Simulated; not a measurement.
A periodic structure is given below.

```xyz
4
Lattice="3.9557 0.0000 0.0000 0.0000 3.9557 0.0000 0.0000 0.0000 3.9557" Properties=species:S:1:pos:R:3 pbc="T T T"
Ti    0.0000    0.0000    0.0000
Al    1.9778    1.9778    0.0000
Al    1.9778    0.0000    1.9778
Al    0.0000    1.9778    1.9778
```

Question: Describe what this structure looks like.

Answer: Chemical formula TiAl$_{3}$. Space group: Pm-3m (No. 221). Lattice: primitive cubic. It adopts the structure known as Cu₃Au (L1₂) type. In the cell are 1 Ti, 3 Al, which makes 1 formula unit. Around each Ti lie twelve Al in a cuboctahedral arrangement at 2.80 Å. The neighbours of Al are eight Al and four Ti in a cuboctahedral arrangement (2.80 Å to Al, 2.80 Å to Ti). The bonds build a three-dimensional framework.

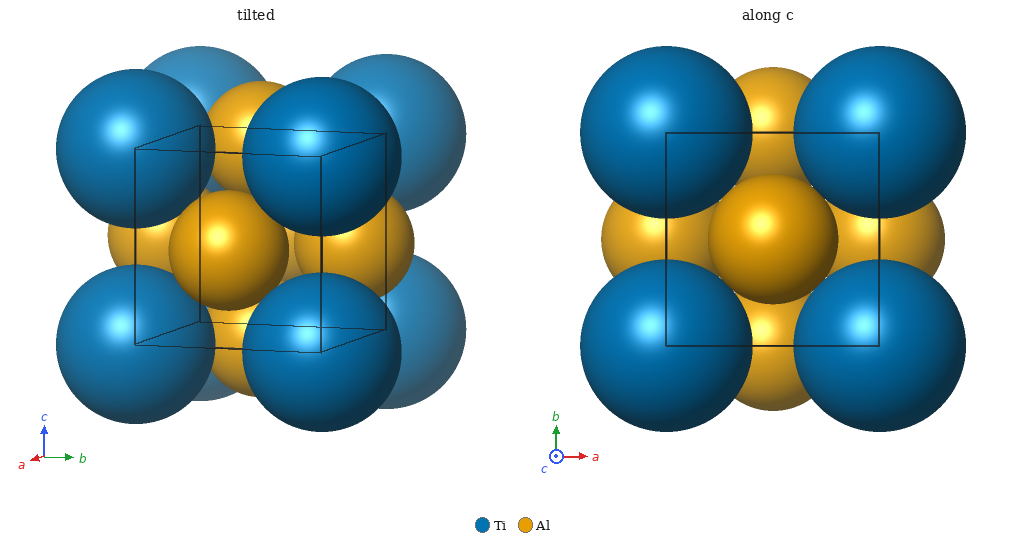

The figure gives a space-filling picture of the atoms, viewed slightly off an axis and along the c axis. The frame is the conventional unit cell; atoms at its boundary are shown with their periodic copies. Colours: titanium blue, aluminium orange.

The structure comes from a structure listed in the Materials Project. Earlier steps of the study may have refined or changed the cell and positions. A calculation with the program used it as input.

A run of the r2SCAN single point behind this (4 atoms in its input) needed 4.8 s of wall time on one thread of AMD EPYC 9R45 (Zen 5), with a peak memory of 0.59 GiB. Command: `dft run input.yaml --threads 1 --pin off --max-ram 2560MiB --backend cpu --events-out ev --progress --plain --runs-dir out`. The host was shared with other jobs. The program was a development build.
